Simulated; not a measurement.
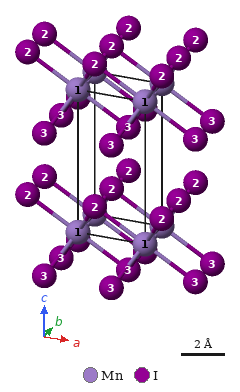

Starting structure of a crystal of MnI₂ (set up in P-3m1). A ball-and-stick model of the cell of the calculation, seen slightly off an axis.

Computed with DFT PBE+D3(BJ), scalar-relativistic, plane waves, PAW.

Input
```yaml
crystal:
  lattice:
    - [4.16, 0.0, 0.0]
    - [-2.08, 3.6026656797, 0.0]
    - [0.0, 0.0, 6.82]
  atoms:
    - { symbol: Mn, position: [0.0, 0.0, 0.0], spin: 4.94 }
    - { symbol: I, position: [0.3333333333, 0.6666666667, 0.25], spin: 0.11 }
    - { symbol: I, position: [0.6666666667, 0.3333333333, 0.75], spin: 0.11 }
basis:
  ecutwfc: 420
kpoints:
  mp_grid: { grid: [9, 9, 4] }
hamiltonian:
  xc: pbe
  dispersion: d3bj
scf:
  occupations: { method: gaussian, width: 0.02 }
output:
  forces: true
  stress: true
  eigenvalues: true
  populations: true
magnetization:
  spin_polarized: true
relax:
  adjacent_minimum: "off"
  f_tol: 0.005
  max_steps: 80
  cell: { stress_tol: 0.05 }
```

Launched with:
```bash
dft run input.yaml --threads 1 --pin off --max-ram 2560MiB --backend cpu --events-out ev --progress --plain --runs-dir out
```

Where does the relaxation end?

Answer. The largest moves relative to the cell, 0.024 Å, are those of I2 and I3. I3 goes along +c. Mn stays in place. Cell: a = b 4.160 → 4.074 Å (−2.1 %), c 6.820 → 6.729 Å (−1.3 %). Volume −5.4 %. Among the contacts that change: Mn1–I2 2.945 → 2.878 Å. The space group stays P-3m1 (No. 164). After 3 accepted moves (4 points after the start) the energy has fallen by 16.0 meV per atom. The largest force component goes from 0.38 to under 0.0001 eV/Å. The pressure goes from −2.12 to 0.00 GPa. The SCF was repeated once at an unchanged geometry on a basis and grid sized afresh for the cell, which shifted the energy by 0.3 meV per atom at most. Cost: 80 s on 1 thread of Arm Neoverse V2, on a shared host, peak memory 0.53 GiB.

The end point in the same view:

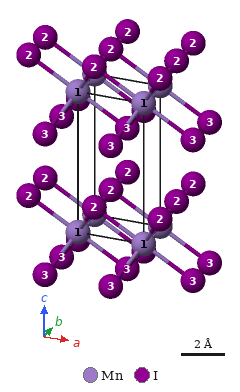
